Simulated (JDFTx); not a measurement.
## TiH2: 7 runs along one coordinate

System: TiH2 (I4/mmm, 3 atoms in the cell).
Method: Kohn-Sham DFT of a periodic cell, PBE, PseudoDojo-SR-PBE-0.5-standard, no spin polarisation (JDFTx 1.7.0 (patched build)).

The 7 runs differ only in the geometry, by an even scaling of the cell at fixed fractional positions. The structure derives from an entry of the Crystallography Open Database.

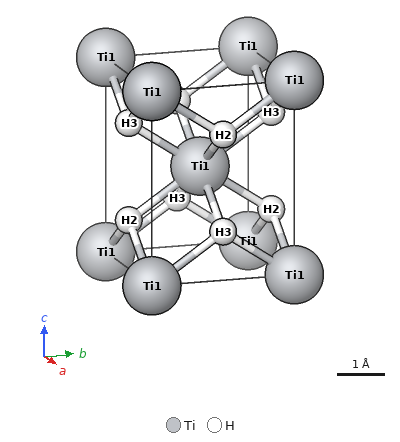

Figure 1. The structure of run 4 (ball-and-stick view of the cell 2 times as large as that of the calculation, set on its symmetry axes, seen slightly off an axis; atoms are numbered from 1 in the order of the input).

## Input of run 4
```
lattice \
   -3.0169477580     3.0169477580     3.0169477580 \
    3.0169477580    -3.0169477580     3.0169477580 \
    4.0317306869     4.0317306869    -4.0317306869
coords-type Lattice
ion Ti     0.0000000000     0.0000000000     0.0000000000 1
ion H      0.2500000000     0.7500000000     0.5000000000 1
ion H      0.7500000000     0.2500000000     0.5000000000 1

ion-species pseudo/Ti.upf
ion-species pseudo/H.upf
elec-cutoff 42
elec-ex-corr gga-PBE
kpoint-folding 12 12 12
elec-smearing Fermi 0.0018374661
elec-n-bands 13
electronic-SCF nIterations 100 energyDiffThreshold 1e-08
electronic-minimize nIterations 30 energyDiffThreshold 1e-7
forces-output-coords Cartesian

dump-name run.$VAR
dump End Ecomponents EigStats BandEigs Kpoints Forces Stress
```

Command:
```bash
jdftx -c 1 -i TiH2.in -o TiH2.out
```

Lattice vectors (Å) and fractional positions of run 4:
```
  -1.596500    1.596500    2.133500
   1.596500   -1.596500    2.133500
   1.596500    1.596500   -2.133500
Ti  0.000000  0.000000  0.000000
H   0.250000  0.750000  0.500000
H   0.750000  0.250000  0.500000
```

Run 2 differs from it as follows:
```diff
-   -3.0169477580     3.0169477580     3.0169477580 \
-    3.0169477580    -3.0169477580     3.0169477580 \
-    4.0317306869     4.0317306869    -4.0317306869
+   -2.9761731954     2.9761731954     2.9761731954 \
+    2.9761731954    -2.9761731954     2.9761731954 \
+    3.9772411601     3.9772411601    -3.9772411601
```

## Results, with one run withheld

| run | volume per atom (Å³) | free energy per atom, from the lowest run given (meV) | pressure (GPa) |
| --- | --- | --- | --- |
| 1 | 6.815 | 9.48 | 8.51 |
| 2 | 6.961 | ? | ? |
| 3 | 7.106 | 0.32 | 1.80 |
| 4 | 7.251 | 0.00 | −1.08 |
| 5 | 7.396 | 2.16 | −3.69 |
| 6 | 7.541 | 6.58 | −6.05 |
| 7 | 7.686 | 13.03 | −8.20 |

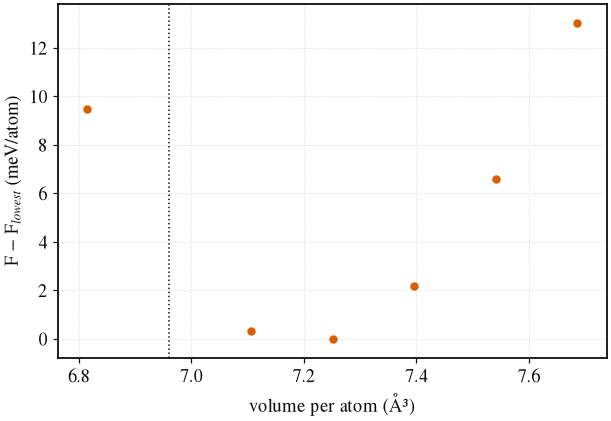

Figure 2. Free energy per atom of the runs given; the dotted line marks run 2.

Estimate the energy of run 2 from the others.

A cubic polynomial in V^(−2/3) (the Birch–Murnaghan form), fitted to the 6 runs given, misses them by under 0.01 meV per atom. With x = V^(−2/3) − 0.26599 Å⁻², it reads F = 0.34417 − 457.3 x + 99158 x² − 33981 x³ (meV per atom). At run 2 it gives 3.37 meV per atom, and the run itself gives 3.38. The slope of the fit gives a pressure −dF/dV of 4.98 GPa there, and the run prints 4.99 GPa. The fit has its minimum at 7.196 Å³ per atom, where V d²F/dV² gives 141 GPa. Cell shape and fractional positions are held, so this is the stiffness under even scaling; the relaxed bulk modulus wasn't computed.

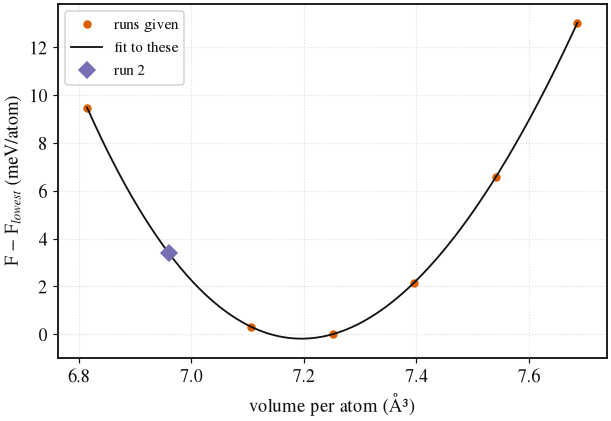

Figure 3. The fit and the withheld run.

## Some lines of the output (run 2)
```
[...]
unit cell volume = 140.915
     Etot =      -59.5340905936958080
        F =      -59.5344769665376532
	HOMO-LUMO gap: +0.001084
	Optical gap  : +0.007064 at state 58 ( [ +0.083333 +0.250000 -0.250000 ] spin 0 )
```

Run times: 7 timed runs behind this (PBE equation of state; inputs of 3 atoms) needed 1.8 to 1.9 min of wall time each (median 1.9 min), on one thread of Arm Neoverse V2. The hosts were shared with other jobs.
